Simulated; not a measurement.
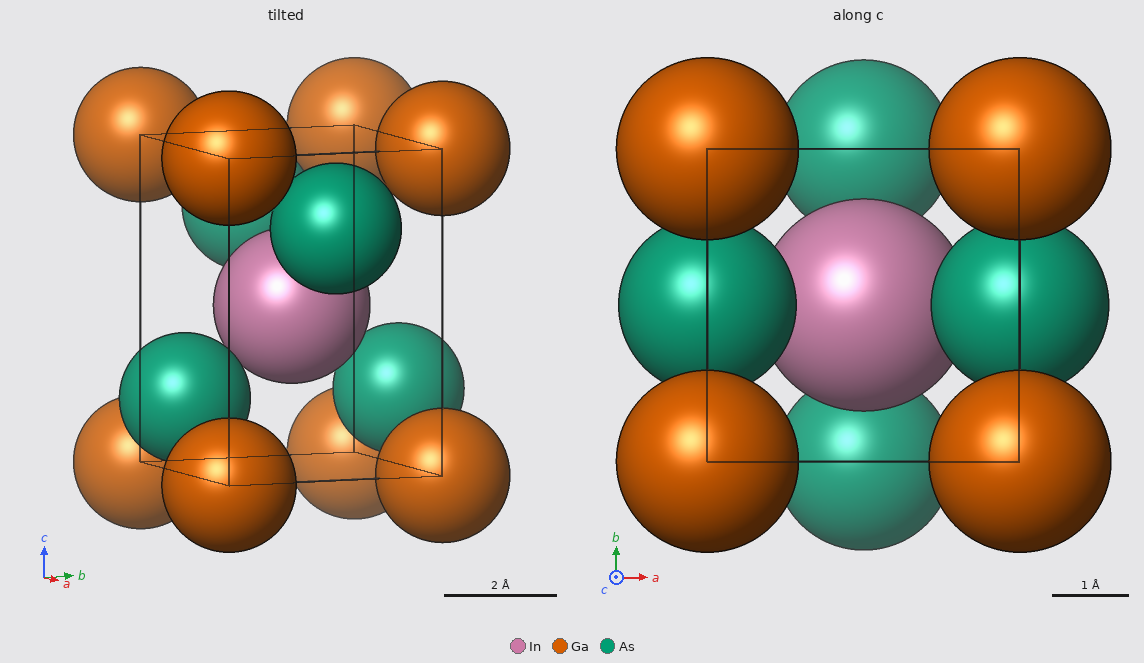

The figure gives a space-filling picture of the atoms, viewed slightly off an axis and along the c axis. The conventional unit cell is outlined; an atom on or near a face, edge or corner is repeated at each equivalent position.

InGaAs₂, space group P-4m2 (No. 115), a = 4.156 Å, b = 4.156 Å, c = 5.914 Å, α = 90.00°, β = 90.00°, γ = 90.00°. It derives from a structure listed in the Materials Project. Earlier steps of the study may have refined or changed the cell and positions. It was run through an electronic-structure code as a DFT input.

This one geometry was computed with an electronic-structure code (DFT, plane waves, PAW) at four levels of theory: HSE06, r2SCAN, PBE0 and PBE with spin-orbit coupling. It was relaxed beforehand with r2SCAN.

Q: Which level gives the highest pressure at this volume, and what does that say about its equilibrium volume?

A: Highest: PBE with spin-orbit coupling (2.4 GPa), which points to the largest equilibrium volume. Lowest, with the smallest volume: HSE06 (0.2 GPa), r2SCAN (0.0 GPa) and PBE0 (0.0 GPa). Levels within 0.5 GPa of each other can't be told apart.

Q: How does the band gap change with the level of theory?

A: PBE with spin-orbit coupling: a gap of 0.09 eV, direct; r2SCAN: a gap of 0.30 eV, direct; HSE06: a gap of 0.66 eV, direct; PBE0: a gap of 1.25 eV, direct.

Q: Collect the results in a table.

A:
| level | cutoff (eV) | k-mesh of the run's cell | gap (eV) | pressure (GPa) |
| --- | --- | --- | --- | --- |
| HSE06 | 420 | 4×4×4 | 0.66 | 0.2 |
| r2SCAN | 500 | 6×6×4 | 0.30 | 0.0 |
| PBE0 | 420 | 4×4×4 | 1.25 | 0.0 |
| PBE with spin-orbit coupling | 420 | 6×6×4 | 0.09 | 2.4 |

Gaps are taken on the k-mesh, the band path or extra points of each run.

Run times: 4 timed runs behind this (inputs of 4 atoms) took 15 s to 2.4 min of wall time each, on 2 threads of Arm Neoverse V1. Among them: r2SCAN single point, 15 s; HSE06 single point, 2.2 min; PBE0 single point, 2.4 min. Launch command: `dft run input.yaml --threads 2 --pin off --max-ram 2211MiB --backend cpu --events-out ev --progress --plain --runs-dir out`. The times give a sense of scale, and aren't a controlled comparison. The hosts were shared, and the program was a development build.
